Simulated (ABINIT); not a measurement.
Run report: Au, single-point calculation

Au (P-1, 2 atoms in the cell), computed with Kohn-Sham DFT of a periodic cell, PBEsol, JTH PAW PBE v2.0, no spin polarisation (ABINIT 10.8.3).

The structure derives from a Materials Project entry.

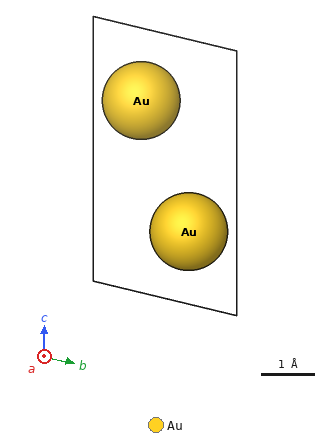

*The structure as given in the input (spheres-only view of the cell of the calculation, along the a axis). An atom can appear more than once, as a periodic image.*

### The input
```
# Pseudopotentials
pp_dirpath "./"
pseudos "Au.GGA_PBE-JTH.xml"

# Structure
acell 2.8154890579 2.8202093457 5.1909450721 Angstrom
rprim
     1.0000000000     0.0000000000     0.0000000000
    -0.0045937536     0.9999894487     0.0000000000
    -0.2192070287    -0.2283612991     0.9485775644
ntypat 1
znucl 79
natom 2
typat 1 1
xred
     0.6728620000     0.6659620000     0.2740550000
     0.3271380000     0.3340380000     0.7259450000
chkprim 0
chksymtnons 0
tolsym 1.0e-6

# Plane-wave basis
ecut 20.0
pawecutdg 40.0
pawxcdev 0

# k points
kptopt 1
ngkpt 10 10 6
nshiftk 1
shiftk 0.0 0.0 0.0

# Exchange and correlation
ixc -116133

# Bands and occupations
nband 15
occopt 3
tsmear 0.00183747

# SCF cycle
nstep 100
tolvrs 1.0e-9

# Output
iomode 3
prtwf 0
prtden 0
prteig 0
prtebands 0
enunit 1
```

Hardware: 1 thread of Arm Neoverse V1, 24 GiB of memory available, shared host.

Run as:
```bash
abinit run.abi > log 2>&1
```

### What the program printed
```
.Version 10.8.3 of ABINIT
 Symmetries : space group P-1 (#  2); Bravais aP (primitive triclinic)
================================================================================
 Values of the parameters that define the memory need of the present run
     intxc =       0    ionmov =       0      iscf =      17    lmnmax =      18
     lnmax =       6     mgfft =      40  mpssoang =       3    mqgrid =    3001
     natom =       2  nloc_mem =       2    nspden =       1   nspinor =       1
    nsppol =       1      nsym =       2    n1xccc =       1    ntypat =       1
    occopt =       3   xclevel =       2
       mpw =        1148          nfft =       23040          nkpt =         304
 PAW method is used; the additional fine FFT grid is defined by:
   mgfftf=        60    nfftf =     61440
================================================================================
================================================================================

--------------------------------------------------------------------------------
------------- Echo of variables that govern the present computation ------------
--------------------------------------------------------------------------------
 -outvars: echo values of preprocessed input variables --------
            acell      5.3205032299E+00  5.3294232811E+00  9.8094645209E+00 Bohr
              amu      1.96966540E+02
          chkprim           0
      chksymtnons           0
             ecut      2.00000000E+01 Hartree
           enunit           1
                       outvar_i_n : Printing only first  50 k-points.
              ixc     -116133
                       outvar_i_n : Printing only first  50 k-points.
         kptrlatt       10    0    0      0   10    0      0    0    6
          kptrlen      5.32050323E+01
            natom           2
            nband          15
            ngfft          24      24      40
          ngfftdg          32      32      60
             nkpt         304
            nstep         100
             nsym           2
           ntypat           1
                       prtocc : prtvol=0, do not print more k-points.
           occopt           3
        pawecutdg      4.00000000E+01 Hartree
         pawxcdev           0
           prtden           0
        prtebands           0
           prteig           0
            prtwf           0
            rprim      1.0000000000E+00  0.0000000000E+00  0.0000000000E+00
                      -4.5937536000E-03  9.9998944870E-01  0.0000000000E+00
                      -2.1920702870E-01 -2.2836129910E-01  9.4857756440E-01
          spgroup           2
           tolsym      1.00000000E-06
           tolvrs      1.00000000E-09
           tsmear      1.83747000E-03 Hartree
            typat      1  1
           useylm           1
                       outvars : Printing only first  50 k-points.
           xangst      1.5739629349E+00  1.5532646386E+00  1.3494506659E+00
                       9.0679130758E-02  8.1503989974E-02  3.5745633675E+00
            xcart      2.9743588793E+00  2.9352447681E+00  2.5500921790E+00
                       1.7135872247E-01  1.5402021922E-01  6.7549457843E+00
             xred      6.7286200000E-01  6.6596200000E-01  2.7405500000E-01
                       3.2713800000E-01  3.3403800000E-01  7.2594500000E-01
            znucl       79.00000

================================================================================

 chkinp: Checking input parameters for consistency.

================================================================================
== DATASET  1 ==================================================================

--- !DatasetInfo
iteration_state: {dtset: 1, }
dimensions: {natom: 2, nkpt: 304, mband: 15, nsppol: 1, nspinor: 1, nspden: 1, mpw: 1148, }
cutoff_energies: {ecut:  20.0, pawecutdg:  40.0, }
electrons: {nelect:   2.20000000E+01, charge:   0.00000000E+00, occopt:   3.00000000E+00, tsmear:   1.83747000E-03, }
meta: {optdriver: 0, ionmov: 0, optcell: 0, iscf: 17, paral_kgb: 0, }
...

 Real(R)+Recip(G) space primitive vectors, cartesian coordinates (Bohr,Bohr^-1):
 R(1)=  5.3205032  0.0000000  0.0000000  G(1)=  0.1879521  0.0008634  0.0436418
 R(2)= -0.0244821  5.3293670  0.0000000  G(2)=  0.0000000  0.1876395  0.0451725
 R(3)= -2.1503036 -2.2401021  9.3050380  G(3)=  0.0000000  0.0000000  0.1074687
 Unit cell volume ucvol=  2.6384356E+02 bohr^3
 Angles (23,13,12)=  1.03141217E+02  1.02662462E+02  9.02632036E+01 degrees

 Coarse grid specifications (used for wave-functions):

 getcut: wavevector=  0.0000  0.0000  0.0000  ngfft=  24  24  40
         ecut(hartree)=     20.000   => boxcut(ratio)=   2.02900

 Fine grid specifications (used for densities):

 getcut: wavevector=  0.0000  0.0000  0.0000  ngfft=  32  32  60
         ecut(hartree)=     40.000   => boxcut(ratio)=   2.10911

--- Pseudopotential description ------------------------------------------------
- pspini: atom type   1  psp file is ./Au.GGA_PBE-JTH.xml
 Pseudopotential format is: paw10
 basis_size (lnmax)=  6 (lmn_size= 18), orbitals=   0   0   1   1   2   2
 Spheres core radius: rc_sph= 2.50869560
 Shapefunction is SIN type: shapef(r)=[sin(pi*r/rshp)/(pi*r/rshp)]**2
 Radius for shape functions =  2.26305713
 Compensation charge density is not taken into account in XC energy/potential

   1.54885028E+03                                ecore*ucvol(ha*bohr**3)
--------------------------------------------------------------------------------

================================================================================

--- !BeginCycle
iteration_state: {dtset: 1, }
solver: {iscf: 17, nstep: 100, nline: 4, wfoptalg: 10, }
tolerances: {tolvrs: 1.00E-09, }
...

     iter   Etot(hartree)      deltaE(h)  residm     nres2
 ETOT  1  -68.182392694184    -6.818E+01 2.628E-01 2.047E+01
 ETOT  2  -68.503049611318    -3.207E-01 6.862E-02 2.191E+01
 ETOT  3  -68.394341849972     1.087E-01 2.055E-02 4.728E+00
 ETOT  4  -68.391897881826     2.444E-03 7.272E-03 2.158E+00
 ETOT  5  -68.385349401020     6.548E-03 2.678E-03 6.200E-01
 ETOT  6  -68.386128532152    -7.791E-04 3.684E-03 2.093E-01
 ETOT  7  -68.386182336342    -5.380E-05 2.047E-03 9.968E-02
 ETOT  8  -68.386186887505    -4.551E-06 2.749E-03 2.371E-02
 ETOT  9  -68.386180245116     6.642E-06 1.165E-03 1.381E-02
 ETOT 10  -68.386173119188     7.126E-06 9.750E-04 1.040E-02
 ETOT 11  -68.386157165759     1.595E-05 5.291E-04 2.523E-03
 ETOT 12  -68.386155258234     1.908E-06 5.554E-04 4.124E-04
 ETOT 13  -68.386154828803     4.294E-07 3.293E-04 7.184E-05
 ETOT 14  -68.386154775411     5.339E-08 3.670E-04 2.459E-08
 ETOT 15  -68.386154816003    -4.059E-08 1.808E-04 6.062E-07
 ETOT 16  -68.386154815917     8.586E-11 2.054E-04 3.043E-07
 ETOT 17  -68.386154815159     7.579E-10 9.373E-05 5.922E-09
 ETOT 18  -68.386154815401    -2.417E-10 1.046E-04 4.271E-09
 ETOT 19  -68.386154815399     2.174E-12 4.741E-05 3.906E-10

 At SCF step   19       nres2   =  3.91E-10 < tolvrs=  1.00E-09 =>converged.

 Cartesian components of stress tensor (hartree/bohr^3)
  sigma(1 1)=  2.77613990E-04  sigma(3 2)= -1.73960762E-05
  sigma(2 2)=  2.86409164E-04  sigma(3 1)= -2.28809288E-05
  sigma(3 3)=  2.12811729E-04  sigma(2 1)= -7.95373088E-06

--- !ResultsGS
iteration_state: {dtset: 1, }
comment   : Summary of ground state results
lattice_vectors:
- [  5.3205032,   0.0000000,   0.0000000, ]
- [ -0.0244821,   5.3293670,   0.0000000, ]
- [ -2.1503036,  -2.2401021,   9.3050380, ]
lattice_lengths: [   5.32050,    5.32942,    9.80946, ]
lattice_angles: [103.141, 102.662,  90.263, ] # degrees, (23, 13, 12)
lattice_volume:   2.6384356E+02
convergence: {deltae:  2.174E-12, res2:  3.906E-10, residm:  4.741E-05, diffor: null, }
etotal    :  -6.83861548E+01
entropy   :   0.00000000E+00
fermie    :   2.01426062E-01
cartesian_stress_tensor: # hartree/bohr^3
- [  2.77613990E-04,  -7.95373088E-06,  -2.28809288E-05, ]
- [ -7.95373088E-06,   2.86409164E-04,  -1.73960762E-05, ]
- [ -2.28809288E-05,  -1.73960762E-05,   2.12811729E-04, ]
pressure_GPa:  -7.6184E+00
xred      :
- [  6.7286E-01,   6.6596E-01,   2.7406E-01, Au]
- [  3.2714E-01,   3.3404E-01,   7.2595E-01, Au]
cartesian_forces: # hartree/bohr
- [  4.67214062E-04,   4.51527149E-04,   2.53657168E-03, ]
- [ -4.67214062E-04,  -4.51527149E-04,  -2.53657168E-03, ]
force_length_stats: {min:   2.61846551E-03, max:   2.61846551E-03, mean:   2.61846551E-03, }
...

 Integrated electronic density in atomic spheres:
 ------------------------------------------------
 Atom  Sphere_radius  Integrated_density
    1        2.50870          9.42932091
    2        2.50870          9.42932091

================================================================================

 ----iterations are completed or convergence reached----

 Mean square residual over all n,k,spin=   10.128E-08; max=  47.405E-06
 reduced coordinates (array xred) for    2 atoms
       0.672862000000      0.665962000000      0.274055000000
       0.327138000000      0.334038000000      0.725945000000
 rms dE/dt=  1.2621E-02; max dE/dt=  2.1587E-02; dE/dt below (all hartree)
    1      -0.002485813925     -0.002394915550     -0.021586776836
    2       0.002485813925      0.002394915550      0.021586776836

 cartesian coordinates (angstrom) at end:
    1      1.57396293490799     1.55326463862966     1.34945066593078
    2      0.09067913075750     0.08150398997397     3.57456336749602

 cartesian forces (hartree/bohr) at end:
    1      0.00046721406180     0.00045152714932     0.00253657168216
    2     -0.00046721406180    -0.00045152714932    -0.00253657168216
 frms,max,avg= 1.5117718E-03 2.5365717E-03   0.000E+00  0.000E+00  0.000E+00 h/b

 cartesian forces (eV/Angstrom) at end:
    1      0.02402511302789     0.02321845955557     0.13043576028725
    2     -0.02402511302789    -0.02321845955557    -0.13043576028725
 frms,max,avg= 7.7738430E-02 1.3043576E-01   0.000E+00  0.000E+00  0.000E+00 e/A
 length scales=  5.320503229921  5.329423281099  9.809464520900 bohr
              =  2.815489057900  2.820209345700  5.190945072100 angstroms
 Fermi (or HOMO) energy (eV) =   5.48108   Average Vxc (eV)= -11.16166
 Eigenvalues (   eV  ) for nkpt= 304  k points:
 kpt#   1, nband= 15, wtk=  0.00167, kpt=  0.0000  0.0000  0.0000 (reduced coord)
  -3.01871   -0.50288   -0.17316    0.34851    0.90989    2.66365    2.68444    3.22046
   3.28851    3.52337    3.90208    5.47150    8.19629   19.63536   19.75738
 prteigrs : prtvol=0 or 1, do not print more k-points.

--- !EnergyTerms
iteration_state     : {dtset: 1, }
comment             : Components of total free energy in Hartree
kinetic             :  1.82044091289650E+01
hartree             :  9.39248585400892E+00
xc                  : -5.88840825145940E+00
Ewald energy        : -6.76563700106972E+01
psp_core            :  5.87033580195775E+00
local_psp           : -3.29941170832368E+01
PAW spherical_terms :  4.68561044258004E+00
internal            : -6.83860541178818E+01
'-kT*entropy'       : -1.33979474096893E-04
total_energy        : -6.83861880973559E+01
total_energy_eV     : -1.86088297820746E+03
...

--- !EnergyTermsDC
iteration_state     : {dtset: 1, }
comment             : '"Double-counting" decomposition of free energy'
band_energy         :  1.52213701539345E+00
Ewald energy        : -6.76563700106972E+01
psp_core            :  5.87033580195775E+00
xc_dc               : -8.27164676212915E+00
PAW spherical_terms :  1.49523119550317E-01
internal            : -6.83860208359249E+01
'-kT*entropy'       : -1.33979474096893E-04
total_energy_dc     : -6.83861548153990E+01
total_energy_dc_eV  : -1.86088207255927E+03
...

--- !EnergyTermsWithPAWCore
iteration_state     : {dtset: 1, }
comment             : 'Components of total free energy, including PAW core contributions'
Total energy        : -3.80136149222468E+04
Total energy DC     : -3.80136148889648E+04
Total energy (eV)   : -1.03440315825524E+06
Total energy DC (eV): -1.03440315734960E+06
...

 Cartesian components of stress tensor (hartree/bohr^3)
  sigma(1 1)=  2.77613990E-04  sigma(3 2)= -1.73960762E-05
  sigma(2 2)=  2.86409164E-04  sigma(3 1)= -2.28809288E-05
  sigma(3 3)=  2.12811729E-04  sigma(2 1)= -7.95373088E-06

-Cartesian components of stress tensor (GPa)         [Pressure= -7.6184E+00 GPa]
- sigma(1 1)=  8.16768556E+00  sigma(3 2)= -5.11810233E-01
- sigma(2 2)=  8.42644852E+00  sigma(3 1)= -6.73180167E-01
- sigma(3 3)=  6.26113724E+00  sigma(2 1)= -2.34006842E-01

== END DATASET(S) ==============================================================
================================================================================

 -outvars: echo values of variables after computation  --------
            acell      5.3205032299E+00  5.3294232811E+00  9.8094645209E+00 Bohr
           etotal     -6.8386154815E+01
            fcart      4.6721406180E-04  4.5152714932E-04  2.5365716822E-03
                      -4.6721406180E-04 -4.5152714932E-04 -2.5365716822E-03
            rprim      1.0000000000E+00  0.0000000000E+00  0.0000000000E+00
                      -4.5937536000E-03  9.9998944870E-01  0.0000000000E+00
                      -2.1920702870E-01 -2.2836129910E-01  9.4857756440E-01
           strten      2.7761398951E-04  2.8640916387E-04  2.1281172933E-04
                      -1.7396076245E-05 -2.2880928818E-05 -7.9537308815E-06
           xangst      1.5739629349E+00  1.5532646386E+00  1.3494506659E+00
                       9.0679130758E-02  8.1503989974E-02  3.5745633675E+00
             xred      6.7286200000E-01  6.6596200000E-01  2.7405500000E-01
                       3.2713800000E-01  3.3403800000E-01  7.2594500000E-01
 Calculation completed.
```

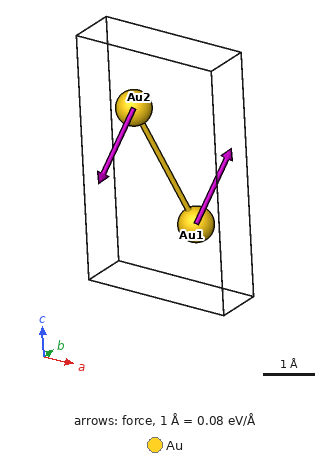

*Forces on the atoms as pink arrows (ball-and-stick view of the cell of the calculation, seen slightly off an axis; atoms are numbered from 1 in the order of the input).*

The largest act on Au1, Au2 (0.13 eV/Å). The geometry is not a stationary point of this energy.

### Key numbers

```tsv
quantity	value
outcome	converged
space group (tolerance 0.01 Å)	P-1 (2)
electrons treated	22
free energy	−1860.8821 eV
Fermi energy	5.481 eV
gap on the k-point mesh	none (metallic)
pressure	−7.62 GPa
largest force (length of the vector)	0.135 eV/Å
wall time	4.2 min
peak memory	0.28 GiB
```

Spin–orbit coupling is left out, which matters for Au. The cell is under a tension of 7.6 GPa at this level, so it is not at its equilibrium volume.
